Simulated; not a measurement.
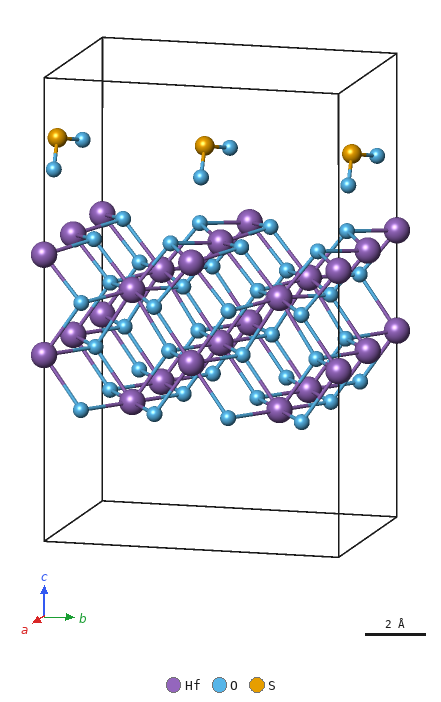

**Figure 1.** The starting structure (ball-and-stick view of the 1 × 2 repeat of the cell, with the vacuum cut short, seen slightly off an axis). An atom can appear more than once, as a periodic image.

Run report: Hf8SO18, geometry relaxation (part 1 of 4)

- system: Hf8SO18 (slab, 27 atoms in the cell)
- method: DFT PBE, scalar-relativistic, plane waves, PAW, no spin polarisation

The structure derives from an entry of the Crystallography Open Database. The input holds or restrains some coordinates. It belongs to a series of runs on one base structure; here: 1 SO2 a cell, tilted, over a hollow O-O-Hf site.

What the program printed:
```
Engine: dft, aarch64-unknown-linux-gnu
Pseudopotentials: kind: paw
Pseudopotential: Hf, paw, valence charge 26, recommended cutoff 420 eV (normal), Hf.paw
Pseudopotential: O, paw, valence charge 6, recommended cutoff 420 eV (normal), O.paw
Pseudopotential: S, paw, valence charge 6, recommended cutoff 420 eV (normal), S.paw
Functional definition: PBE
  parameter kappa = 0.804
  parameter beta = 0.06672455060314922
  exchange = pbe_x(kappa = kappa, mu = beta*pi^2/3)
  correlation = pbe_c(beta = beta)
Crystal: 27 atoms, lattice volume = 892.122 Å³
Basis set: ecut = 420 eV, 17413 PW (Γ), exchange–correlation on 100×72×360 points (8 copies of the dense FFT grid, shifted against one another)
Bands: 194, of which v1, the nominal top of the filled ones, is band 161 counted from 1 (160 counted from 0)
Symmetry: 1 space group operations
Space group: P1 (ITA 1), of the structure as read, at distance tolerance 9.6e-5 Å
k-points: 4 of 6 (time reversal used)
Non-local potential: Hf, projectors of the file, l = 0: 3, l = 1: 2, l = 2: 2, l = 3: 3
Non-local potential: O, projectors of the file, l = 0: 2, l = 1: 2, l = 2: 1
Non-local potential: S, projectors of the file, l = 0: 2, l = 1: 2, l = 2: 2
PAW form: soft (Blöchl's): semilocal exchange-correlation on the pseudo side does not see the compensation charge
PAW one-centre angular grid: Hf, 590 points (default); XC on 64 Gauss nodes
PAW one-centre angular grid: O, 110 points (default); XC on 64 Gauss nodes
PAW one-centre angular grid: S, 110 points (default); XC on 64 Gauss nodes
Initial density: superposition of atomic densities (neutral atoms: chi_scale 0, normalization atom), corrected by the library's trained network
Initial wavefunctions: pseudopotential atomic-orbital guess
Functional: x = pbe(κ = 0.804, μ = 0.2195149727645171), c = pbe(β = 0.06672455060314922)
SCF iter   1: F=—  HF=-136918.193145 eV  |F-HF|=—  |Δ(HF+E_count)|=         —  Δρ=5.31e-3  dr2=1.14e0  ethr=1.77e-3  p=-0.511 e·Å  D=-1.04e-1 V/Å  ΔV_dip=2.51 eV  dr2_dipole=3.05e-1  V_vac-E_F(+/−)=5.61/3.09 eV  ⟨swp⟩=6.8  Hψ=3242  notcnv=0  defer=45
efield: sawtooth ramp at fractional position 0.9898 (placed from the atoms, in the widest stretch of the axis that holds none; the zero of the levels goes with the place), width 0.0400; the density the first Hamiltonian is built on has a dipole p = -0.511 e·Å; the dipole correction subtracts the counter field D = -1.04e-1 V/Å, which shifts the + side's vacuum level by +2.51 eV against the − side's; the planar-averaged density in the ramp window peaks in size at 6.2e-6 e/Å³
preconditioner: auto → Resta (q_TF=auto, 2.302 Å⁻¹)  ε∞=2.6  [insulator: Δε(μ)=1.847 eV  Ē_g=17.030 eV  σ=0.050 eV  W_gap=1.00  n_scr=182 (ndim 8)  ℏωp=21.7 eV  f_vac=0.619  D(μ)=0.00/eV (n_scr^D=0)  ε∞_Penn≈2.6  vacuum switching on, ρ_ref=2.1e-2 e/Å³]
SCF iter   2: F=—  HF=-136917.700483 eV  |F-HF|=—  |Δ(HF+E_count)|=   4.93e-1  Δρ=3.39e-3  dr2=2.07e-1  ethr=3.54e-4  p=-0.035 e·Å  D=-7.18e-3 V/Å  ΔV_dip=0.17 eV  dr2_dipole=6.22e-3  V_vac-E_F(+/−)=3.67/3.49 eV  ⟨swp⟩=4.0  Hψ=1166  notcnv=0  defer=110
SCF iter   3: F=—  HF=-136917.695791 eV  |F-HF|=—  |Δ(HF+E_count)|=   4.69e-3  Δρ=1.15e-2  dr2=6.24e0  ethr=6.42e-5  p=0.083 e·Å  D=1.68e-2 V/Å  ΔV_dip=-0.41 eV  dr2_dipole=3.22e0  V_vac-E_F(+/−)=3.42/3.82 eV  ⟨swp⟩=4.2  Hψ=1229  notcnv=0  defer=108  recentre
SCF iter   4: F=—  HF=-136917.719260 eV  |F-HF|=—  |Δ(HF+E_count)|=   2.35e-2  Δρ=2.45e-3  dr2=2.32e-1  ethr=6.42e-5  p=-0.156 e·Å  D=-3.17e-2 V/Å  ΔV_dip=0.77 eV  dr2_dipole=1.02e-1  V_vac-E_F(+/−)=3.95/3.18 eV  ⟨swp⟩=4.0  Hψ=1323  notcnv=0  defer=110
SCF iter   5: F=—  HF=-136917.678187 eV  |F-HF|=—  |Δ(HF+E_count)|=   4.11e-2  Δρ=1.71e-3  dr2=1.50e-1  ethr=6.42e-5  p=-0.095 e·Å  D=-1.93e-2 V/Å  ΔV_dip=0.47 eV  dr2_dipole=7.47e-2  V_vac-E_F(+/−)=3.73/3.26 eV  ⟨swp⟩=2.8  Hψ=851  notcnv=0  defer=109
SCF iter   6: F=—  HF=-136917.656840 eV  |F-HF|=—  |Δ(HF+E_count)|=   2.13e-2  Δρ=1.54e-3  dr2=1.14e-1  ethr=4.65e-5  p=-0.050 e·Å  D=-1.01e-2 V/Å  ΔV_dip=0.24 eV  dr2_dipole=5.71e-2  V_vac-E_F(+/−)=3.58/3.34 eV  ⟨swp⟩=2.2  Hψ=732  notcnv=0  defer=109
SCF iter   7: F=—  HF=-136917.641769 eV  |F-HF|=—  |Δ(HF+E_count)|=   1.51e-2  Δρ=1.33e-3  dr2=7.82e-2  ethr=3.54e-5  p=-0.013 e·Å  D=-2.56e-3 V/Å  ΔV_dip=0.06 eV  dr2_dipole=3.87e-2  V_vac-E_F(+/−)=3.48/3.42 eV  ⟨swp⟩=2.2  Hψ=847  notcnv=0  defer=109
SCF iter   8: F=—  HF=-136917.633405 eV  |F-HF|=—  |Δ(HF+E_count)|=   8.36e-3  Δρ=2.11e-3  dr2=1.95e-1  ethr=2.43e-5  p=0.034 e·Å  D=6.93e-3 V/Å  ΔV_dip=-0.17 eV  dr2_dipole=9.59e-2  V_vac-E_F(+/−)=3.38/3.55 eV  ⟨swp⟩=3.0  Hψ=781  notcnv=0  defer=109  recentre
SCF iter   9: F=—  HF=-136917.635124 eV  |F-HF|=—  |Δ(HF+E_count)|=   1.72e-3  Δρ=1.13e-3  dr2=5.89e-2  ethr=2.43e-5  p=0.005 e·Å  D=1.09e-3 V/Å  ΔV_dip=-0.03 eV  dr2_dipole=2.94e-2  V_vac-E_F(+/−)=3.44/3.47 eV  ⟨swp⟩=1.8  Hψ=905  notcnv=0  defer=105
SCF iter  10: F=—  HF=-136917.630682 eV  |F-HF|=—  |Δ(HF+E_count)|=   4.44e-3  Δρ=1.06e-4  dr2=3.40e-4  ethr=1.83e-5  p=0.026 e·Å  D=5.18e-3 V/Å  ΔV_dip=-0.13 eV  dr2_dipole=1.32e-4  V_vac-E_F(+/−)=3.40/3.53 eV  ⟨swp⟩=1.0  Hψ=671  notcnv=0  defer=105
SCF iter  11: F=—  HF=-136917.630414 eV  |F-HF|=—  |Δ(HF+E_count)|=   2.68e-4  Δρ=2.58e-4  dr2=2.98e-3  ethr=1.06e-7  p=0.023 e·Å  D=4.67e-3 V/Å  ΔV_dip=-0.11 eV  dr2_dipole=1.47e-3  V_vac-E_F(+/−)=3.41/3.52 eV  ⟨swp⟩=2.0  Hψ=928  notcnv=0  defer=105
SCF iter  12: F=—  HF=-136917.630346 eV  |F-HF|=—  |Δ(HF+E_count)|=   6.86e-5  Δρ=8.69e-5  dr2=3.36e-4  ethr=1.06e-7  p=0.025 e·Å  D=5.17e-3 V/Å  ΔV_dip=-0.13 eV  dr2_dipole=1.69e-4  V_vac-E_F(+/−)=3.40/3.53 eV  ⟨swp⟩=1.2  Hψ=672  notcnv=0  defer=105
SCF iter  13: F=-136917.630336 eV  HF=-136917.630339 eV  |F-HF|=2.47e-6  |Δ(HF+E_count)|=   6.94e-6  Δρ=8.53e-6  dr2=1.86e-6  ethr=1.24e-8  p=0.025 e·Å  D=5.05e-3 V/Å  ΔV_dip=-0.12 eV  dr2_dipole=7.21e-7  V_vac-E_F(+/−)=3.40/3.53 eV  ⟨swp⟩=27.2  Hψ=7940  notcnv=0
SCF 1 converged in 13 iterations: F = -136917.630336 eV  dr2 = 1.86e-6
  greatest PAW one-centre occupation: 0.999 electrons in one spin orbital (limit 2), on the Hf atom at site 7 (counted from 0), in its partial waves of l = 3
relax step   1: F+E_penalty+E_count = -136917.63033625 eV  Δ(F+E_penalty+E_count) = +0.000e0 eV  max|allowed force component| = 8.411e0 eV/Å  Δτ_max = 0.0000 Å  (13 SCF iters, dr2 threshold 4.00e-5 eV, accepted)
Initial density: handed on by an earlier stage of this run
Initial wavefunctions: those handed on with the density
SCF iter   1: F=—  HF=-136918.703588 eV  |F-HF|=—  |Δ(HF+E_count)|=         —  Δρ=1.65e-2  dr2=1.05e1  ethr=3.10e-3  p=0.025 e·Å  D=5.05e-3 V/Å  ΔV_dip=-0.12 eV  dr2_dipole=5.29e0  V_vac-E_F(+/−)=3.62/3.74 eV  ⟨swp⟩=4.0  Hψ=1875  notcnv=0  defer=54
efield: sawtooth ramp at fractional position 0.9898 (handed on by an earlier solve), width 0.0400; the density the first Hamiltonian is built on has a dipole p = 0.025 e·Å; the dipole correction subtracts the counter field D = 5.05e-3 V/Å, which shifts the + side's vacuum level by -0.12 eV against the − side's; the planar-averaged density in the ramp window peaks in size at 5.3e-6 e/Å³
preconditioner: auto → LDOS  [metal: Δε(μ)=0.027 eV  Ē_g=16.762 eV  σ=0.050 eV  W_gap=0.29  n_scr=182 (ndim 8)  ℏωp=21.7 eV  f_vac=0.618  D(μ)=24.43/eV (n_scr^D=170)  β→1.0]
SCF iter   2: F=—  HF=-136918.380135 eV  |F-HF|=—  |Δ(HF+E_count)|=   3.23e-1  Δρ=4.68e-3  dr2=1.05e-1  ethr=3.10e-3  p=-0.042 e·Å  D=-8.47e-3 V/Å  ΔV_dip=0.21 eV  dr2_dipole=1.52e-3  V_vac-E_F(+/−)=3.75/3.55 eV  ⟨swp⟩=2.0  Hψ=1144  notcnv=0  defer=102
SCF iter   3: F=—  HF=-136918.528862 eV  |F-HF|=—  |Δ(HF+E_count)|=   1.49e-1  Δρ=2.67e-3  dr2=1.62e-1  ethr=3.27e-5  p=-0.021 e·Å  D=-4.34e-3 V/Å  ΔV_dip=0.11 eV  dr2_dipole=9.58e-3  V_vac-E_F(+/−)=3.74/3.64 eV  ⟨swp⟩=3.5  Hψ=1781  notcnv=0  defer=105
SCF iter   4: F=—  HF=-136918.511490 eV  |F-HF|=—  |Δ(HF+E_count)|=   1.74e-2  Δρ=1.68e-3  dr2=5.23e-2  ethr=3.27e-5  p=-0.045 e·Å  D=-9.22e-3 V/Å  ΔV_dip=0.22 eV  dr2_dipole=1.08e-3  V_vac-E_F(+/−)=3.76/3.54 eV  ⟨swp⟩=2.5  Hψ=1475  notcnv=0  defer=105
SCF iter   5: F=—  HF=-136918.500019 eV  |F-HF|=—  |Δ(HF+E_count)|=   1.15e-2  Δρ=3.47e-4  dr2=1.07e-3  ethr=1.62e-5  p=-0.039 e·Å  D=-7.85e-3 V/Å  ΔV_dip=0.19 eV  dr2_dipole=1.47e-4  V_vac-E_F(+/−)=3.76/3.57 eV  ⟨swp⟩=2.0  Hψ=1185  notcnv=0  defer=104
SCF iter   6: F=—  HF=-136918.501509 eV  |F-HF|=—  |Δ(HF+E_count)|=   1.49e-3  Δρ=2.01e-4  dr2=3.75e-4  ethr=3.33e-7  p=-0.040 e·Å  D=-8.16e-3 V/Å  ΔV_dip=0.20 eV  dr2_dipole=1.95e-6  V_vac-E_F(+/−)=3.77/3.57 eV  ⟨swp⟩=2.0  Hψ=1391  notcnv=0  defer=104
SCF iter   7: F=-136918.501615 eV  HF=-136918.501536 eV  |F-HF|=7.93e-5  |Δ(HF+E_count)|=   2.67e-5  Δρ=8.59e-5  dr2=6.17e-5  ethr=3.11e-8  p=-0.041 e·Å  D=-8.37e-3 V/Å  ΔV_dip=0.20 eV  dr2_dipole=2.33e-6  V_vac-E_F(+/−)=3.77/3.57 eV  ⟨swp⟩=23.8  Hψ=8703  notcnv=0
SCF 2 converged in 7 iterations: F = -136918.501615 eV  dr2 = 6.17e-5
[... from here on the iterations of each SCF are left out, up to the last one ...]
relax step   2: F+E_penalty+E_count = -136918.50161527 eV  Δ(F+E_penalty+E_count) = -8.713e-1 eV  max|allowed force component| = 3.860e0 eV/Å  Δτ_max = 0.1945 Å  (7 SCF iters, dr2 threshold 1.00e-4 eV, accepted)
[... from here on the SCF iterations and repeated set-up lines of each step are left out, up to the last step ...]
SCF 3 converged in 17 iterations: F = -136918.874390 eV  dr2 = 6.48e-6
relax step   3: F+E_penalty+E_count = -136918.87438967 eV  Δ(F+E_penalty+E_count) = -3.728e-1 eV  max|allowed force component| = 1.041e0 eV/Å  Δτ_max = 0.1953 Å  (17 SCF iters, dr2 threshold 1.00e-4 eV, accepted)
SCF 4 converged in 11 iterations: F = -136918.994136 eV  dr2 = 1.56e-5
relax step   4: F+E_penalty+E_count = -136918.99413617 eV  Δ(F+E_penalty+E_count) = -1.197e-1 eV  max|allowed force component| = 9.943e-1 eV/Å  Δτ_max = 0.1918 Å  (11 SCF iters, dr2 threshold 7.87e-5 eV, accepted)
SCF 5 converged in 12 iterations: F = -136919.120164 eV  dr2 = 2.23e-5
relax step   5: F+E_penalty+E_count = -136919.12016433 eV  Δ(F+E_penalty+E_count) = -1.260e-1 eV  max|allowed force component| = 5.447e-1 eV/Å  Δτ_max = 0.1952 Å  (12 SCF iters, dr2 threshold 7.19e-5 eV, accepted)
SCF 6 converged in 13 iterations: F = -136919.218695 eV  dr2 = 1.70e-5
relax step   6: F+E_penalty+E_count = -136919.21869503 eV  Δ(F+E_penalty+E_count) = -9.853e-2 eV  max|allowed force component| = 3.929e-1 eV/Å  Δτ_max = 0.1949 Å  (13 SCF iters, dr2 threshold 8.91e-5 eV, accepted)
SCF 7 converged in 15 iterations: F = -136919.275733 eV  dr2 = 1.59e-5
relax step   7: F+E_penalty+E_count = -136919.27573295 eV  Δ(F+E_penalty+E_count) = -5.704e-2 eV  max|allowed force component| = 2.184e-1 eV/Å  Δτ_max = 0.1950 Å  (15 SCF iters, dr2 threshold 4.63e-5 eV, accepted)
SCF 8 converged in 14 iterations: F = -136919.301054 eV  dr2 = 1.35e-5
relax step   8: F+E_penalty+E_count = -136919.30105353 eV  Δ(F+E_penalty+E_count) = -2.532e-2 eV  max|allowed force component| = 3.624e-1 eV/Å  Δτ_max = 0.2000 Å  (14 SCF iters, dr2 threshold 1.47e-5 eV, accepted)
SCF 9 converged in 11 iterations: F = -136919.323938 eV  dr2 = 1.52e-5
relax step   9: F+E_penalty+E_count = -136919.32393803 eV  Δ(F+E_penalty+E_count) = -2.288e-2 eV  max|allowed force component| = 2.833e-2 eV/Å  Δτ_max = 0.0502 Å  (11 SCF iters, dr2 threshold 4.06e-5 eV, accepted)
iter 1 solved again at ethr=4.56e-9 eV; its pass at ethr=3.10e-3 eV (dr2=1.47e-5 eV) is discarded
SCF iter   1: F=—  HF=-136919.324303 eV  |F-HF|=—  |Δ(HF+E_count)|=         —  Δρ=4.26e-5  dr2=1.47e-5  ethr=4.56e-9  p=-0.146 e·Å  D=-2.96e-2 V/Å  ΔV_dip=0.72 eV  dr2_dipole=3.40e-9  V_vac-E_F(+/−)=4.47/3.75 eV  ⟨swp⟩=1.0  Hψ=1824  notcnv=0
efield: sawtooth ramp at fractional position 0.9898 (handed on by an earlier solve), width 0.0400; the density the first Hamiltonian is built on has a dipole p = -0.146 e·Å; the dipole correction subtracts the counter field D = -2.96e-2 V/Å, which shifts the + side's vacuum level by +0.72 eV against the − side's; the planar-averaged density in the ramp window peaks in size at 4.9e-6 e/Å³
preconditioner: auto → LDOS  [insulator: Δε(μ)=0.072 eV  Ē_g=16.775 eV  σ=0.050 eV  W_gap=0.64  n_scr=182 (ndim 8)  ℏωp=21.7 eV  f_vac=0.623  D(μ)=15.88/eV (n_scr^D=94)  ε∞_Penn≈2.7  β→1.0]
SCF iter   2: F=—  HF=-136919.323943 eV  |F-HF|=—  |Δ(HF+E_count)|=   3.61e-4  Δρ=6.04e-5  dr2=3.66e-5  ethr=4.56e-9  p=-0.146 e·Å  D=-2.96e-2 V/Å  ΔV_dip=0.72 eV  dr2_dipole=1.96e-7  V_vac-E_F(+/−)=4.47/3.75 eV  ⟨swp⟩=2.0  Hψ=1289  notcnv=0
SCF iter   3: F=—  HF=-136919.323937 eV  |F-HF|=—  |Δ(HF+E_count)|=   5.87e-6  Δρ=2.76e-5  dr2=6.97e-6  ethr=4.56e-9  p=-0.146 e·Å  D=-2.96e-2 V/Å  ΔV_dip=0.72 eV  dr2_dipole=2.52e-8  V_vac-E_F(+/−)=4.47/3.75 eV  ⟨swp⟩=2.0  Hψ=1286  notcnv=0
SCF iter   4: F=—  HF=-136919.323940 eV  |F-HF|=—  |Δ(HF+E_count)|=   2.97e-6  Δρ=2.16e-5  dr2=4.83e-6  ethr=2.16e-9  p=-0.146 e·Å  D=-2.95e-2 V/Å  ΔV_dip=0.72 eV  dr2_dipole=1.58e-8  V_vac-E_F(+/−)=4.47/3.75 eV  ⟨swp⟩=2.0  Hψ=873  notcnv=0
SCF iter   5: F=—  HF=-136919.323942 eV  |F-HF|=—  |Δ(HF+E_count)|=   1.78e-6  Δρ=1.90e-5  dr2=3.87e-6  ethr=1.50e-9  p=-0.146 e·Å  D=-2.96e-2 V/Å  ΔV_dip=0.72 eV  dr2_dipole=1.42e-7  V_vac-E_F(+/−)=4.47/3.75 eV  ⟨swp⟩=2.0  Hψ=1048  notcnv=0
SCF iter   6: F=—  HF=-136919.323943 eV  |F-HF|=—  |Δ(HF+E_count)|=   1.93e-6  Δρ=1.67e-5  dr2=3.17e-6  ethr=1.20e-9  p=-0.146 e·Å  D=-2.95e-2 V/Å  ΔV_dip=0.72 eV  dr2_dipole=6.97e-8  V_vac-E_F(+/−)=4.47/3.75 eV  ⟨swp⟩=1.0  Hψ=675  notcnv=0
SCF iter   7: F=—  HF=-136919.323946 eV  |F-HF|=—  |Δ(HF+E_count)|=   2.47e-6  Δρ=1.69e-5  dr2=3.69e-6  ethr=9.86e-10  p=-0.146 e·Å  D=-2.96e-2 V/Å  ΔV_dip=0.72 eV  dr2_dipole=4.43e-7  V_vac-E_F(+/−)=4.47/3.75 eV  ⟨swp⟩=2.0  Hψ=1165  notcnv=0
SCF iter   8: F=—  HF=-136919.323947 eV  |F-HF|=—  |Δ(HF+E_count)|=   1.39e-6  Δρ=6.90e-6  dr2=7.76e-7  ethr=9.86e-10  p=-0.145 e·Å  D=-2.95e-2 V/Å  ΔV_dip=0.72 eV  dr2_dipole=2.41e-8  V_vac-E_F(+/−)=4.47/3.75 eV  ⟨swp⟩=2.0  Hψ=1182  notcnv=0
SCF iter   9: F=—  HF=-136919.323947 eV  |F-HF|=—  |Δ(HF+E_count)|=   1.98e-7  Δρ=3.72e-6  dr2=1.75e-7  ethr=2.41e-10  p=-0.146 e·Å  D=-2.95e-2 V/Å  ΔV_dip=0.72 eV  dr2_dipole=1.59e-8  V_vac-E_F(+/−)=4.47/3.75 eV  ⟨swp⟩=2.0  Hψ=1153  notcnv=0
iter 10 did not close the SCF: its close was put off until two iterations running show no level that it waits for move by more than its bar (scf_convergence_deferred on its scf_iter line)
SCF iter  10: F=-136919.323948 eV  HF=-136919.323948 eV  |F-HF|=3.44e-7  |Δ(HF+E_count)|=   5.64e-7  Δρ=2.21e-6  dr2=4.74e-8  ethr=3.11e-11  p=-0.146 e·Å  D=-2.95e-2 V/Å  ΔV_dip=0.72 eV  dr2_dipole=2.55e-11  V_vac-E_F(+/−)=4.47/3.75 eV  ⟨swp⟩=14.0  Hψ=6292  notcnv=0
iter 11 did not close the SCF: its close was put off until two iterations running show no level that it waits for move by more than its bar (scf_convergence_deferred on its scf_iter line)
SCF iter  11: F=-136919.323948 eV  HF=-136919.323948 eV  |F-HF|=2.51e-7  |Δ(HF+E_count)|=   1.03e-7  Δρ=1.70e-6  dr2=2.90e-8  ethr=1.47e-11  p=-0.146 e·Å  D=-2.95e-2 V/Å  ΔV_dip=0.72 eV  dr2_dipole=8.18e-12  V_vac-E_F(+/−)=4.47/3.75 eV  ⟨swp⟩=9.0  Hψ=5518  notcnv=0
SCF iter  12: F=-136919.323948 eV  HF=-136919.323948 eV  |F-HF|=2.53e-7  |Δ(HF+E_count)|=   1.28e-9  Δρ=1.50e-6  dr2=2.15e-8  ethr=9.01e-12  p=-0.146 e·Å  D=-2.95e-2 V/Å  ΔV_dip=0.72 eV  dr2_dipole=6.63e-11  V_vac-E_F(+/−)=4.47/3.75 eV  ⟨swp⟩=9.0  Hψ=5198  notcnv=0
SCF 10 converged in 12 iterations: F = -136919.323948 eV  dr2 = 2.15e-8
relax step  10: F+E_penalty+E_count = -136919.32394801 eV  Δ(F+E_penalty+E_count) = -9.983e-6 eV  max|allowed force component| = 2.818e-2 eV/Å  Δτ_max = 0.0000 Å  (12 SCF iters, accepted)
```

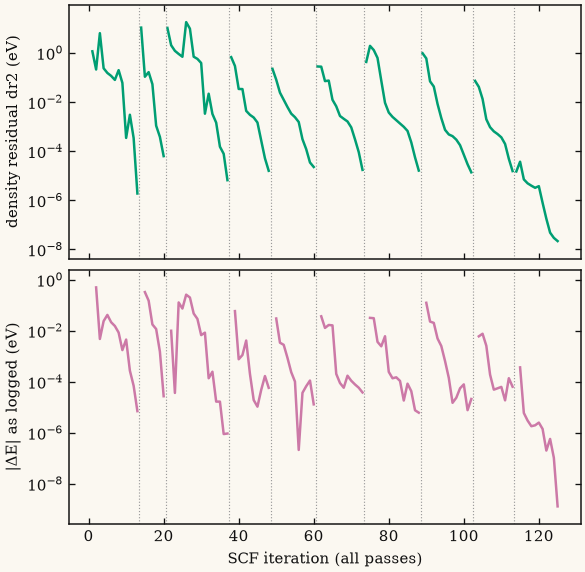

**Figure 2.** Convergence of the self-consistent field: density residual dr2 and size of the energy change against the SCF iteration. The dotted lines part the SCF passes of the relaxation: geometry steps, rejected trials and re-solves on a re-selected basis. The 10 passes take 7 to 17 iterations each, 125 in all.

Cost: the PBE relaxation behind this (27 atoms in its input) took 8.1 min (wall time) on 4 threads of Arm Neoverse V2, with a peak memory of 2.7 GiB. Command: `dft run input.yaml --threads 4 --pin off --max-ram 10240MiB --backend cpu --events-out ev --progress --plain --runs-dir out`. The host was shared, so the time is rough. The program was a development build.
